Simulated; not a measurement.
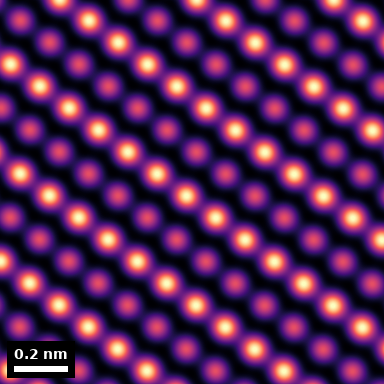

iDPC-like image of InAs (F-43m, No. 216). Simulated as the projected potential of neutral atoms (B = 0.5 Å²) blurred by a 0.71 Å probe, the thin-sample limit of integrated differential phase contrast. Atomic positions: a calculation's input that goes back to an entry of the Crystallography Open Database (an earlier step may have relaxed or displaced it).

```yaml
crystal:
  lattice:
    - [6.10770, 0.00000, 0.00000]
    - [0.00000, 6.10770, 0.00000]
    - [0.00000, 0.00000, 6.10770]
  atoms:
    - { symbol: In, position: [0.00000, 0.00000, 0.00000] }
    - { symbol: As, position: [0.25000, 0.25000, 0.25000] }
    - { symbol: In, position: [0.00000, 0.50000, 0.50000] }
    - { symbol: As, position: [0.25000, 0.75000, 0.75000] }
    - { symbol: In, position: [0.50000, 0.00000, 0.50000] }
    - { symbol: As, position: [0.75000, 0.25000, 0.75000] }
    - { symbol: In, position: [0.50000, 0.50000, 0.00000] }
    - { symbol: As, position: [0.75000, 0.75000, 0.25000] }
```

Along which zone axis is the crystal seen: [110], [221], [211] or [210]? (Directions equivalent by symmetry count as one.)

[210]. The projected cells are 3.74 × 3.74 Å, 109° for [110]; 1.44 × 2.28 Å, 108° for [221]; 2.16 × 3.53 Å, 90° for [211]; 1.37 × 3.05 Å, 90° for [210], and the image repeats as the [210] one does.

The PBEsol single point behind this (2 atoms in its input) took 8.1 s (wall time) on 4 threads of Intel Xeon at 2.5 GHz (Skylake/Cascade Lake), with a peak memory of 0.43 GiB. Command: `dft run input.yaml --threads 4 --pin off --max-ram 7168MiB --backend cpu --events-out ev --progress --plain --runs-dir out`. The host was shared with other jobs. The program was a development build.
